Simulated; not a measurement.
# CuMo8Te16: geometry relaxation (part 4 of 4)

The same run, continued: CuMo8Te16 (defect cell, 25 atoms in the cell); DFT PBE, scalar-relativistic, plane waves, PAW, spin-polarised; cutoff 420 eV, 2×2×2 k-mesh, Gaussian smearing of 0.01 eV, collinear spins. The structure derives from a Materials Project entry. It belongs to a series of runs on one base structure; here: Cu interstitial, charge +0, atoms relaxed at the host's cell.

**Output, continued**
```
--- Löwdin populations: 25 sites ---
  site symbol       q [e]    m [muB]
     0     Te     15.8799     0.0000
     1     Te     15.8799    -0.0000
     2     Te     15.8785    -0.0000
     3     Te     15.9021    -0.0000
     4     Te     15.9155     0.0000
     5     Te     15.9131     0.0000
     6     Te     15.9158    -0.0000
     7     Te     15.9158     0.0000
     8     Te     15.8785     0.0000
     9     Te     15.9021     0.0000
    10     Te     15.8798    -0.0000
    11     Te     15.8800     0.0000
    12     Te     15.9159     0.0000
    13     Te     15.9159    -0.0000
    14     Te     15.9159    -0.0000
    15     Te     15.9132    -0.0000
    16     Mo     14.0399    -0.0000
    17     Mo     14.0400     0.0000
    18     Mo     14.0396     0.0000
    19     Mo     14.0285     0.0000
    20     Mo     14.0395    -0.0000
    21     Mo     14.0284    -0.0000
    22     Mo     14.0399     0.0000
    23     Mo     14.0400    -0.0000
    24     Cu     18.6749     0.0000
  spilling = 0.004205 (of n_electrons = 387.000000)
```

**File populations.tsv**
```
# site	symbol	l	j	q_up	q_dn
# orbitals = lowdin
# n_electrons = 387.000000
# spilling = 0.004205
0	Te	0_5S	-	0.905953	0.905953
0	Te	1_5P	-	2.035049	2.035048
0	Te	2_4D	-	4.998935	4.998935
1	Te	0_5S	-	0.905965	0.905965
1	Te	1_5P	-	2.035037	2.035038
1	Te	2_4D	-	4.998936	4.998936
2	Te	0_5S	-	0.905706	0.905706
2	Te	1_5P	-	2.034630	2.034630
2	Te	2_4D	-	4.998923	4.998923
3	Te	0_5S	-	0.907397	0.907397
3	Te	1_5P	-	2.044678	2.044678
3	Te	2_4D	-	4.998961	4.998961
4	Te	0_5S	-	0.900347	0.900347
4	Te	1_5P	-	2.058477	2.058476
4	Te	2_4D	-	4.998951	4.998951
5	Te	0_5S	-	0.906382	0.906382
5	Te	1_5P	-	2.051231	2.051230
5	Te	2_4D	-	4.998941	4.998941
6	Te	0_5S	-	0.901794	0.901794
6	Te	1_5P	-	2.057136	2.057137
6	Te	2_4D	-	4.998958	4.998958
7	Te	0_5S	-	0.901681	0.901681
7	Te	1_5P	-	2.057251	2.057250
7	Te	2_4D	-	4.998958	4.998958
8	Te	0_5S	-	0.905710	0.905710
8	Te	1_5P	-	2.034621	2.034621
8	Te	2_4D	-	4.998923	4.998923
9	Te	0_5S	-	0.907410	0.907410
9	Te	1_5P	-	2.044672	2.044671
9	Te	2_4D	-	4.998961	4.998961
10	Te	0_5S	-	0.905972	0.905972
10	Te	1_5P	-	2.035008	2.035009
10	Te	2_4D	-	4.998936	4.998936
11	Te	0_5S	-	0.905986	0.905986
11	Te	1_5P	-	2.035054	2.035054
11	Te	2_4D	-	4.998936	4.998936
12	Te	0_5S	-	0.901605	0.901605
12	Te	1_5P	-	2.057378	2.057377
12	Te	2_4D	-	4.998957	4.998957
13	Te	0_5S	-	0.901822	0.901822
13	Te	1_5P	-	2.057171	2.057171
13	Te	2_4D	-	4.998959	4.998959
14	Te	0_5S	-	0.900506	0.900506
14	Te	1_5P	-	2.058477	2.058477
14	Te	2_4D	-	4.998953	4.998953
15	Te	0_5S	-	0.906395	0.906395
15	Te	1_5P	-	2.051270	2.051271
15	Te	2_4D	-	4.998942	4.998942
16	Mo	0_4S	-	0.987712	0.987712
16	Mo	0_5S	-	0.276813	0.276813
16	Mo	1_4P	-	2.997732	2.997732
16	Mo	2_4D	-	2.757708	2.757727
17	Mo	0_4S	-	0.987713	0.987713
17	Mo	0_5S	-	0.276802	0.276802
17	Mo	1_4P	-	2.997732	2.997732
17	Mo	2_4D	-	2.757746	2.757739
18	Mo	0_4S	-	0.987727	0.987727
18	Mo	0_5S	-	0.277074	0.277074
18	Mo	1_4P	-	2.997734	2.997734
18	Mo	2_4D	-	2.757246	2.757243
19	Mo	0_4S	-	0.988061	0.988061
19	Mo	0_5S	-	0.273992	0.273991
19	Mo	1_4P	-	2.997405	2.997405
19	Mo	2_4D	-	2.754800	2.754788
20	Mo	0_4S	-	0.987728	0.987728
20	Mo	0_5S	-	0.277075	0.277075
20	Mo	1_4P	-	2.997735	2.997735
20	Mo	2_4D	-	2.757224	2.757228
21	Mo	0_4S	-	0.988065	0.988065
21	Mo	0_5S	-	0.273991	0.273992
21	Mo	1_4P	-	2.997406	2.997406
21	Mo	2_4D	-	2.754729	2.754741
22	Mo	0_4S	-	0.987714	0.987714
22	Mo	0_5S	-	0.276820	0.276819
22	Mo	1_4P	-	2.997732	2.997732
22	Mo	2_4D	-	2.757711	2.757692
23	Mo	0_4S	-	0.987713	0.987713
23	Mo	0_5S	-	0.276807	0.276807
23	Mo	1_4P	-	2.997732	2.997732
23	Mo	2_4D	-	2.757729	2.757735
24	Cu	0_3S	-	0.999075	0.999075
24	Cu	0_4S	-	0.421890	0.421890
24	Cu	1_3P	-	2.999478	2.999478
24	Cu	2_3D	-	4.917017	4.917017
```

**Trajectory as extended XYZ (Å, eV, eV/Å), 5 frames, from step=1 to step=5**
```
25
Lattice="-3.5567 -6.1603 0.0000 7.1133 0.0000 0.0000 0.0000 0.0000 15.3316" Properties=species:S:1:pos:R:3:forces:R:3 step=1 energy=-157957.70677
Te    5.3350   -1.0267    9.6907   -0.0133   0.0074  -0.1382
Te    1.7783   -1.0267    9.6907    0.0174   0.0142  -0.0080
Te    3.5567   -4.1069    9.6907   -0.0025  -0.0154  -0.0080
Te    0.0000   -4.1069    9.6907    0.0089  -0.0108  -0.0593
Te    0.0023   -2.0165    2.0282   -0.0619   0.0588  -0.2998
Te    3.5567   -2.0534    2.0248   -0.0269  -0.1747  -0.0258
Te   -1.7778   -5.1619    1.9511   -0.4133   0.0950   0.3951
Te    1.6735   -5.1789    2.0499    1.1095   0.2194  -0.5438
Te    0.0000   -2.0534    5.6410    0.0327  -0.0186  -0.0079
Te    3.5567   -2.0534    5.6410   -0.0008  -0.0258   0.0586
Te   -1.7783   -5.1336    5.6410    0.0351   0.0255  -0.0980
Te    1.7783   -5.1336    5.6410   -0.0161   0.0440  -0.0085
Te    5.2884   -1.0828   13.1842    0.9449   0.8416   1.6337
Te    1.8316   -0.9933   13.3301   -0.8241  -0.0374   0.1214
Te    3.5845   -4.0655   13.3154   -0.3066  -0.8749   0.2753
Te    0.0000   -4.1069   13.3068    0.1260   0.0456   0.0880
Mo    5.3350   -1.0267    3.8329   -0.0714  -0.2126   0.2395
Mo    1.7783   -1.0267    3.8329    0.0114   0.1719  -0.1127
Mo    3.5567   -4.1069    3.8329   -0.0960  -0.3302  -0.4464
Mo    0.0000   -4.1069    3.8329   -0.5081   0.1908   0.4833
Mo    0.0000   -2.0534   11.4987    0.4955  -0.0734  -0.1858
Mo    3.5567   -2.0534   11.4987   -0.6033  -0.3281  -1.3127
Mo   -1.7783   -5.1336   11.4987    0.0199   0.1306  -0.0261
Mo    1.7783   -5.1336   11.4987    0.1281   0.2623  -0.1272
Cu   -0.0968   -0.0411   -0.0889    0.0149  -0.0052   0.1136
25
Lattice="-3.5567 -6.1603 0.0000 7.1133 0.0000 0.0000 0.0000 0.0000 15.3316" Properties=species:S:1:pos:R:3:forces:R:3 step=2 energy=-157957.92495
Te    5.3401   -1.0245    9.6707   -0.0252  -0.0567   0.2069
Te    1.7784   -1.0121    9.6733    0.0690   0.0364  -0.0760
Te    3.5608   -4.1185    9.6709    0.0420   0.0378  -0.0893
Te    0.0023   -4.1079    9.6750    0.0138   0.0333  -0.0787
Te   -0.0104   -2.0141    1.9955   -0.0039  -0.0941   0.0878
Te    3.5520   -2.0816    2.0201    0.0131   0.2364   0.0026
Te   -1.8344   -5.1427    2.0023    0.3799  -0.0630  -0.1805
Te    1.8147   -5.1365    2.0074   -0.5642  -0.2453  -0.0132
Te    0.0077   -2.0484    5.6455   -0.0420   0.0578  -0.0086
Te    3.5485   -2.0701    5.6397   -0.0483  -0.0329  -0.0695
Te   -1.7860   -5.1319    5.6302   -0.0735  -0.0436   0.1167
Te    1.7702   -5.1280    5.6370   -0.1374  -0.0847  -0.0530
Te    5.3788   -0.9931   13.3316   -0.3855  -0.3375  -0.5648
Te    1.7171   -1.0055   13.3290    0.5809  -0.0724  -0.1689
Te    3.5355   -4.1813   13.3353    0.2172   0.5708  -0.1577
Te    0.0243   -4.0974   13.3146   -0.1447  -0.0251  -0.1768
Mo    5.3282   -1.0431    3.8440    0.0917   0.1906  -0.2782
Mo    1.7756   -1.0154    3.8191   -0.0889  -0.1963   0.0326
Mo    3.5404   -4.1399    3.8027    0.1526   0.3467   0.5753
Mo   -0.0361   -4.0900    3.8573    0.3194  -0.0590  -0.4076
Mo    0.0367   -2.0561   11.4815   -0.4900   0.1378   0.1766
Mo    3.5315   -2.0736   11.4382    0.2206   0.0793   0.7343
Mo   -1.7745   -5.1191   11.4972   -0.0930  -0.1375   0.1299
Mo    1.7888   -5.1131   11.4803   -0.0427  -0.3040   0.1433
Cu   -0.0746   -0.0387   -0.0438    0.0390   0.0250   0.1166
25
Lattice="-3.5567 -6.1603 0.0000 7.1133 0.0000 0.0000 0.0000 0.0000 15.3316" Properties=species:S:1:pos:R:3:forces:R:3 step=3 energy=-157958.06310
Te    5.3283   -1.0352    9.7359    0.0017   0.0067  -0.0102
Te    1.7866   -1.0352    9.7364   -0.0158   0.0060  -0.0010
Te    3.5582   -4.1175    9.7262    0.0023  -0.0170   0.0096
Te    0.0010   -4.1117    9.7422    0.0013   0.0001  -0.0289
Te   -0.0109   -2.0232    1.9452    0.0002   0.0224  -0.0672
Te    3.5472   -2.0503    1.9674   -0.0053  -0.0017  -0.0228
Te   -1.8057   -5.1408    1.9558    0.0051  -0.0103  -0.0619
Te    1.7811   -5.1386    1.9591    0.0052  -0.0027  -0.0844
Te   -0.0106   -2.0452    5.5882   -0.0078  -0.0013  -0.0197
Te    3.5457   -2.0513    5.5801    0.0091   0.0190   0.0223
Te   -1.7840   -5.1297    5.5783   -0.0031  -0.0038   0.0004
Te    1.7616   -5.1291    5.5801    0.0050   0.0053  -0.0099
Te    5.3465   -1.0242   13.3539    0.0119   0.0192   0.1351
Te    1.7691   -1.0250   13.3568   -0.0422   0.0248   0.1273
Te    3.5581   -4.1387   13.3718    0.0010  -0.0646   0.1102
Te    0.0027   -4.1097   13.3340   -0.0065  -0.0051   0.1193
Mo    5.3326   -1.0226    3.7700   -0.0151  -0.0309   0.0554
Mo    1.7595   -1.0261    3.7706    0.0149   0.0131   0.0230
Mo    3.5458   -4.1074    3.7716   -0.0019  -0.0204   0.0064
Mo   -0.0117   -4.0899    3.7846   -0.0086   0.0185   0.0902
Mo   -0.0012   -2.0444   11.5457    0.0364  -0.0729  -0.0876
Mo    3.5568   -2.0775   11.5335    0.0016  -0.0045  -0.1739
Mo   -1.7903   -5.1422   11.5466    0.0402   0.0383  -0.0863
Mo    1.7942   -5.1423   11.5452   -0.0542   0.0473  -0.0866
Cu   -0.0448   -0.0247   -0.0245    0.0247   0.0146   0.0408
25
Lattice="-3.5567 -6.1603 0.0000 7.1133 0.0000 0.0000 0.0000 0.0000 15.3316" Properties=species:S:1:pos:R:3:forces:R:3 step=4 energy=-157958.06907
Te    5.3289   -1.0368    9.7431   -0.0092  -0.0039   0.0176
Te    1.7809   -1.0366    9.7422    0.0050  -0.0013   0.0107
Te    3.5549   -4.1245    9.7333    0.0017   0.0033   0.0115
Te   -0.0016   -4.1141    9.7413    0.0008  -0.0009   0.0099
Te   -0.0082   -2.0196    1.9349   -0.0020   0.0143  -0.0153
Te    3.5487   -2.0481    1.9567   -0.0003  -0.0101  -0.0012
Te   -1.7982   -5.1377    1.9437   -0.0148  -0.0021  -0.0215
Te    1.7800   -5.1364    1.9462    0.0075  -0.0045  -0.0197
Te   -0.0083   -2.0395    5.5797   -0.0011  -0.0031  -0.0089
Te    3.5485   -2.0493    5.5733   -0.0020   0.0007  -0.0032
Te   -1.7829   -5.1268    5.5713   -0.0023   0.0017  -0.0045
Te    1.7654   -5.1267    5.5713   -0.0040   0.0060  -0.0127
Te    5.3443   -1.0263   13.3688   -0.0121  -0.0081  -0.0090
Te    1.7654   -1.0256   13.3708   -0.0014  -0.0059   0.0101
Te    3.5559   -4.1455   13.3833   -0.0073  -0.0046   0.0062
Te   -0.0017   -4.1136   13.3553    0.0051   0.0040   0.0096
Mo    5.3329   -1.0216    3.7627   -0.0026  -0.0054   0.0076
Mo    1.7637   -1.0213    3.7622    0.0041  -0.0057   0.0093
Mo    3.5484   -4.1074    3.7600    0.0028   0.0067   0.0173
Mo   -0.0106   -4.0852    3.7810    0.0101   0.0043   0.0261
Mo   -0.0006   -2.0543   11.5531   -0.0064  -0.0153  -0.0106
Mo    3.5528   -2.0811   11.5332    0.0115   0.0056  -0.0251
Mo   -1.7878   -5.1420   11.5524    0.0094   0.0070  -0.0167
Mo    1.7852   -5.1410   11.5520   -0.0155   0.0033  -0.0111
Cu   -0.0404   -0.0216   -0.0173    0.0232   0.0140   0.0235
25
Lattice="-3.5567 -6.1603 0.0000 7.1133 0.0000 0.0000 0.0000 0.0000 15.3316" Properties=species:S:1:pos:R:3:forces:R:3 step=5 energy=-157958.06999
Te    5.3256   -1.0411    9.7462   -0.0021  -0.0027  -0.0023
Te    1.7789   -1.0411    9.7466   -0.0004  -0.0022  -0.0014
Te    3.5521   -4.1302    9.7371   -0.0002   0.0030  -0.0003
Te   -0.0044   -4.1175    9.7429   -0.0013  -0.0022  -0.0015
Te   -0.0083   -2.0135    1.9303    0.0000  -0.0033  -0.0024
Te    3.5481   -2.0480    1.9533    0.0017   0.0034  -0.0019
Te   -1.7967   -5.1342    1.9412   -0.0010   0.0023  -0.0018
Te    1.7804   -5.1341    1.9421    0.0016   0.0009  -0.0032
Te   -0.0083   -2.0347    5.5763   -0.0002  -0.0041   0.0015
Te    3.5480   -2.0472    5.5712    0.0020   0.0021   0.0001
Te   -1.7813   -5.1234    5.5673    0.0005   0.0013   0.0007
Te    1.7654   -5.1235    5.5668   -0.0019   0.0010   0.0007
Te    5.3403   -1.0311   13.3723    0.0013  -0.0009  -0.0014
Te    1.7637   -1.0309   13.3719   -0.0023  -0.0002   0.0011
Te    3.5519   -4.1515   13.3840    0.0011   0.0035  -0.0017
Te   -0.0043   -4.1169   13.3602   -0.0017  -0.0021   0.0009
Mo    5.3315   -1.0199    3.7596    0.0055   0.0055  -0.0032
Mo    1.7649   -1.0192    3.7595   -0.0045   0.0017  -0.0024
Mo    3.5491   -4.1043    3.7578   -0.0032  -0.0032   0.0011
Mo   -0.0084   -4.0791    3.7786    0.0007  -0.0056   0.0038
Mo   -0.0049   -2.0600   11.5558    0.0036  -0.0005   0.0007
Mo    3.5524   -2.0858   11.5344   -0.0029   0.0036   0.0040
Mo   -1.7881   -5.1451   11.5542   -0.0044  -0.0033   0.0052
Mo    1.7790   -5.1457   11.5542    0.0051   0.0004   0.0037
Cu   -0.0108   -0.0047   -0.0091    0.0030   0.0018  -0.0002
```

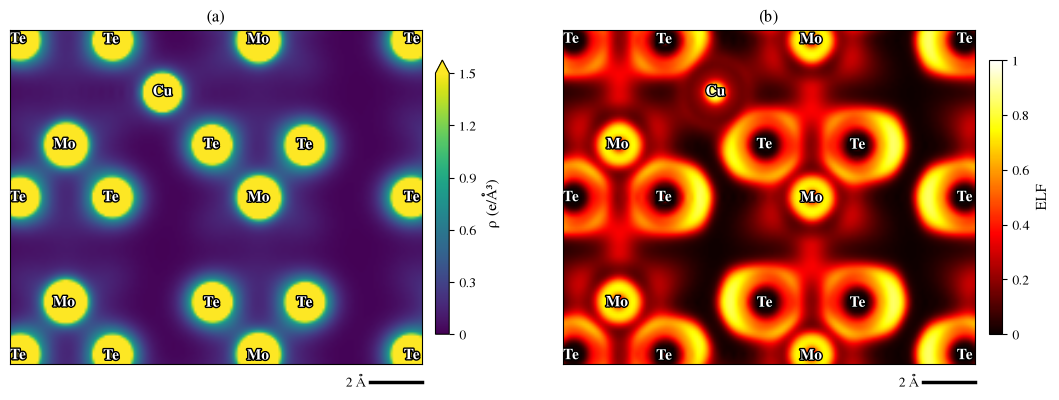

**Figure 1.** (a) valence pseudo-density; (b) ELF on the (110) plane of the calculation cell. The section cuts through Te, Mo and Cu sites. Te–Mo (2.73 Å): ρ is about 0.45 e/Å³ halfway; the ELF is about 0.55 at the midpoint. Cu–Te (2.82 Å): the density is about 0.28 e/Å³ at the midpoint; the ELF is about 0.45 at the midpoint. Te–Mo (2.74 Å): ρ at the midpoint is about 0.44 e/Å³; the ELF is about 0.55 at the midpoint. Away from the nuclei the density in this plane falls to 0.007 e/Å³ at its lowest. The strong features right at Mo and Cu lie inside the PAW spheres (semicore, d or f shells) and say nothing about bonding. The plotted fields are those of the smooth pseudo-waves, so they aren't physical inside the PAW spheres.

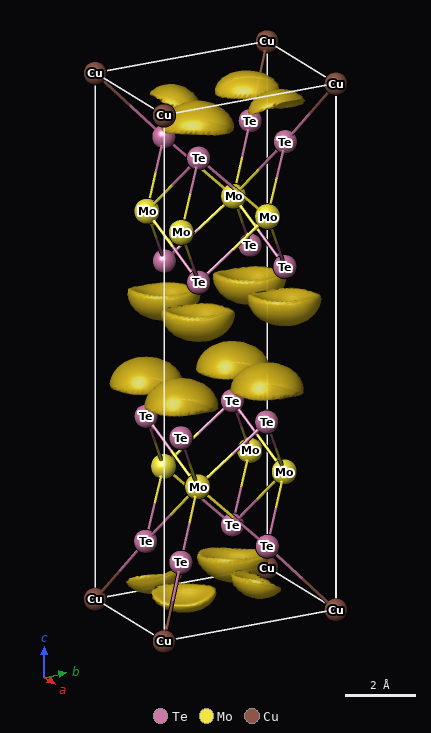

**Figure 2.** Isosurface of the electron localisation function at 0.7 (yellow), seen slightly off an axis. Only the valence region is drawn (cores and ρ < 0.01 e/Å³ removed). Sticks mark near contacts. The outline is the calculation cell. Along the contacts the grid gives the following. Te–Mo (2.72 Å): the ELF is about 0.55 at the midpoint. Cu–Te (2.79 Å): the ELF is about 0.45 at the midpoint.

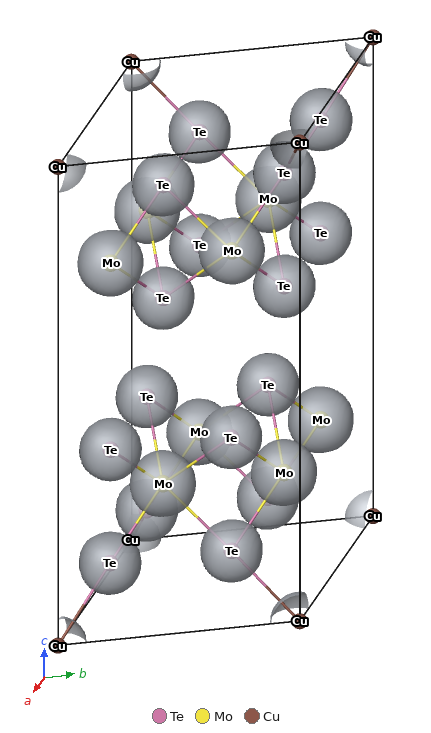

**Figure 3.** Isosurface of the valence pseudo-density at 0.8 e/Å³ (grey), seen at an oblique angle. Sticks mark near contacts. The outline is the calculation cell. At this value the density breaks into separate islands; it holds about 70 % of the electrons treated as valence (semicore included). It is pinched off along the Te–Mo (2.72 Å), Cu–Te (2.79 Å) and Te–Mo (2.77 Å) contacts. On the grid the lowest density along these lines, outside the cores, is 0.45 e/Å³ (Te–Mo, 2.72 Å), 0.27 e/Å³ (Cu–Te, 2.79 Å) and 0.4 e/Å³ (Te–Mo, 2.77 Å).

Time and hardware: the PBE relaxation behind this (25 atoms in its input) took 3.1 min of wall time on 4 threads of Intel Xeon 6975P-C (Granite Rapids), with a peak memory of 4.1 GiB. Launch command: `dft run input.yaml --threads 4 --pin off --max-ram 10240MiB --backend cpu --events-out ev --progress --plain --runs-dir out`. The machine was shared, so the time is rough. The program was a development build.
